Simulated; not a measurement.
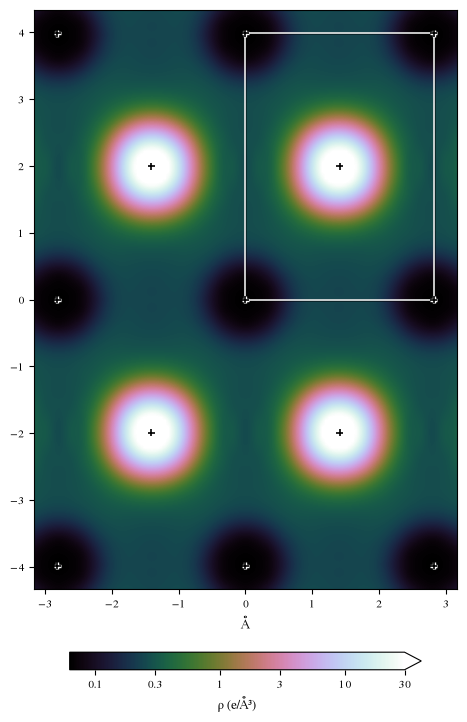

The valence pseudo-density on a plane through atoms (crosses mark nuclei in the plane).

All numbers below come from DFT PBE, scalar-relativistic, plane waves, PAW.

Candidates:
A. Co, a = 2.46 Å, b = 2.46 Å, c = 8.00 Å, α = 90.00°, β = 90.00°, γ = 120.00°. Space group P6₃/mmc; a cell that goes back to a database of computed crystals (as listed there, or changed since), not necessarily the ambient phase; computed pressure about 8 GPa in this cell; spin-polarised.
B. SnAu$_{5}$, a = 5.18 Å, b = 5.18 Å, c = 14.64 Å, α = 90.00°, β = 90.00°, γ = 120.00°. Space group R32; computed without spin polarisation.
C. AlCo, a = 2.82 Å, b = 2.82 Å, c = 2.82 Å, α = 90.00°, β = 90.00°, γ = 90.00°. Space group Pm-3m; a cell that goes back to a database of computed crystals (as listed there, or changed since), not necessarily the ambient phase; computed pressure about 7 GPa in this cell; the program warned that a starting moment wasn't kept; spin-polarised, but the moments vanished.

Q: Which candidate gave the map?

A: Candidate C: AlCo on the (101̄) plane of the conventional cell, which holds Al and Co. Al–Co (2.44 Å): the density is about 0.33 e/Å³ at the midpoint.

Time and hardware: 3 timed runs behind this (inputs of 2 to 6 atoms) needed 13 s to 9.1 min of wall time each, on one thread of Arm Neoverse V1 or Arm Neoverse V2. Of these: PBE single point (2 atoms), 13 s; PBE cell relaxation (6 atoms), 9.1 min. This isn't a like-for-like benchmark. The hosts were shared with other jobs. The program was a development build.
